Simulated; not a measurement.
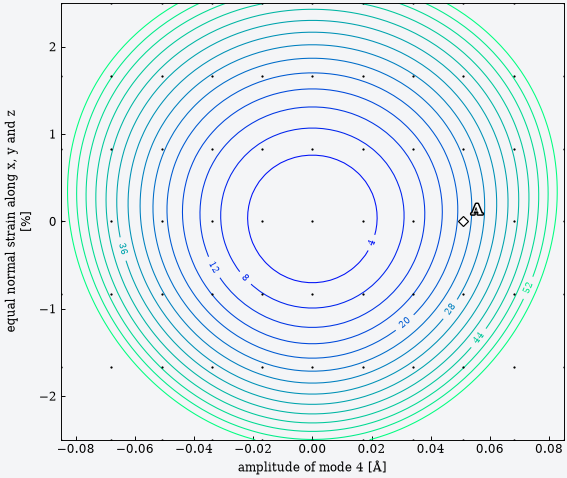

ZnSe (F-43m, No. 216; 2 atoms in the cell). The energy is mapped over a normal mode and a strain (zone-centre modes of the 2-atom cell of this scan). The first coordinate is: amplitude of mode 4 (195 cm⁻¹), largest displacement in the unstrained cell; the second: equal normal strain along x, y and z. Nothing is relaxed (the pattern is fixed in fractional coordinates). Grid: 11 × 7 points; 42 points were computed and 35 follow by symmetry. Points are written as (first, second). Energies are in meV per cell, from the lowest grid point. The calculation used DFT PBE, scalar-relativistic, plane waves, PAW. Settings: cutoff 520 eV, k-mesh 8×8×8, gaussian smearing 0.05 eV, no spin polarisation.

The picture shows contour lines labelled in meV (none above 56), dots at the grid points, the point A. Between grid points the surface is interpolated.

Q: Which way does the force act at A, and how strong is it?

A: A, at (0.051 Å, 0.00 %), is not a stationary point. The computed force is 850 meV for each Å towards smaller values of the first coordinate and 2.1 meV for each 1 % towards larger values of the second coordinate.

PAW datasets: the set soft_1.

Cost: the run behind this (2 atoms in its input) took 7.2 min on one thread of Intel Xeon Platinum 8259CL (Skylake/Cascade Lake). Launch command: `dft run input.yaml --threads 1 --pin off --max-ram 2048MiB --backend cpu --events-out ev --progress --plain --runs-dir out`. The host was shared, and the program was a development build.
